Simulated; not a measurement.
Input

```
crystal:
  lattice:
    - [5.26, 0.0, 0.0]
    - [0.0, 5.068, 0.0]
    - [0.0, 0.0, 5.077]
  atoms:
    - { symbol: Zr, position: [0.97, 0.733, 0.75] }
    - { symbol: Zr, position: [0.03, 0.267, 0.25] }
    - { symbol: Zr, position: [0.47, 0.267, 0.75] }
    - { symbol: Zr, position: [0.53, 0.733, 0.25] }
    - { symbol: O, position: [0.639, 0.932, 0.894] }
    - { symbol: O, position: [0.361, 0.068, 0.394] }
    - { symbol: O, position: [0.139, 0.068, 0.894] }
    - { symbol: O, position: [0.861, 0.932, 0.394] }
    - { symbol: O, position: [0.771, 0.463, 0.0] }
    - { symbol: O, position: [0.229, 0.537, 0.5] }
    - { symbol: O, position: [0.271, 0.537, 0.0] }
    - { symbol: O, position: [0.729, 0.463, 0.5] }
kpoints:
  mp_grid: { grid: [6, 6, 6] }
scf:
  occupations: { method: fermi_dirac, width: 0.02 }
hamiltonian:
  xc: pbe
  pseudopotentials: { kind: paw, frozen_core: stored }
output:
  forces: true
  stress: true
  populations: true
  efg: { quadrupole_moments_barn: { Zr: -0.176, O: -0.02558 } }
  write_density: true
  write_potential: true
  elf: true
  volumetric_format: npy
relax:
  f_tol: 0.02
  max_steps: 60
```

Run with:

```sh
dft run input.yaml --threads 4 --pin off --max-ram 8192MiB --backend cpu --events-out ev --progress --plain --runs-dir out
```

Below, planes, directions and counts refer to the conventional cell (a = 5.26 Å, b = 5.07 Å, c = 5.08 Å, α = 90.00°, β = 90.00°, γ = 90.00°).

The fields are those of the relaxed geometry.

Space group Pca2₁; computed pressure about 6 GPa in this cell.

Level of theory: DFT, PBE, plane-wave PAW, default files, scalar-relativistic, frozen cores.

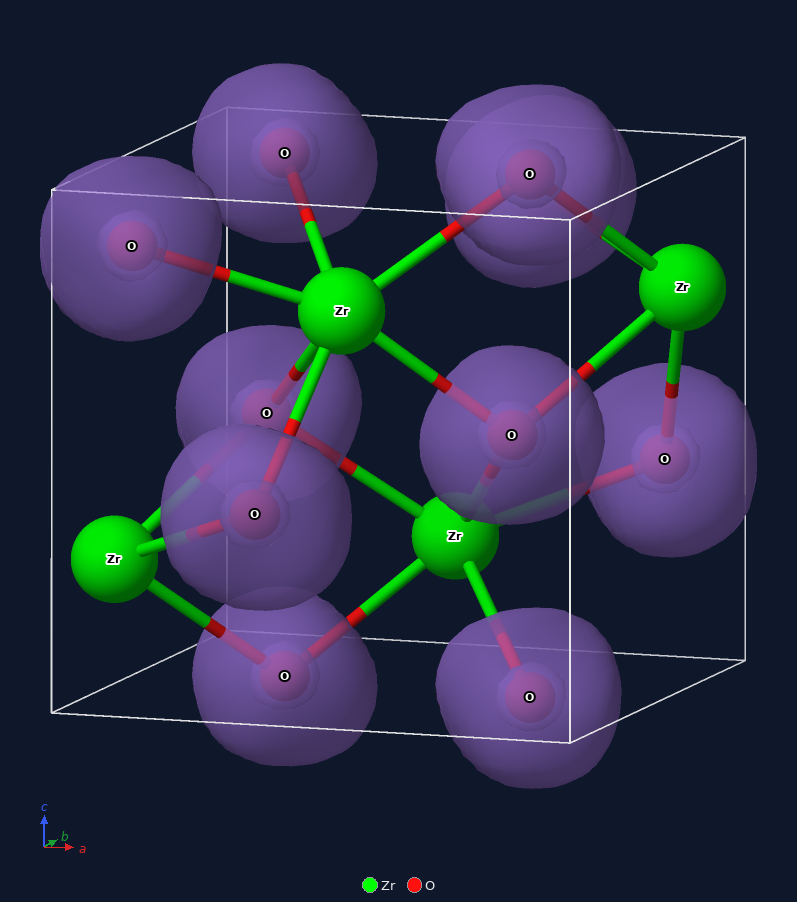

ZrO$_{2}$. Isosurface of the ELF at 0.65 (purple), seen slightly off an axis. Only the valence region is drawn (cores and ρ < 0.01 e/Å³ removed). Sticks mark near contacts.

In a PAW calculation such maps are meaningful between the atoms, not at the nuclei.

Describe the localisation domains.

Answer. The surface consists of eight regions wrapped around O (the valence shell of each), counted in one cell of 12 atoms. Regions shared between cells count once. Profiles from the grid: Zr–O (2.04 Å): the ELF peaks at about 0.85 in the valence shell of O, 0.6 Å from its nucleus, and drops to about 0.25 between the two atoms: no shared electron pair shows on this line. Zr–O (2.13 Å): the ELF peaks at about 0.85 in the valence shell of O, 0.6 Å from its nucleus, and drops to about 0.20 between the two atoms: no shared electron pair shows on this line.

The run behind this (12 atoms in its input) needed 44 s (wall time) on 4 threads of Intel Xeon Platinum 8375C (Ice Lake), with a peak memory of 0.9 GiB. The host was shared, so the time is rough. The program was a development build.
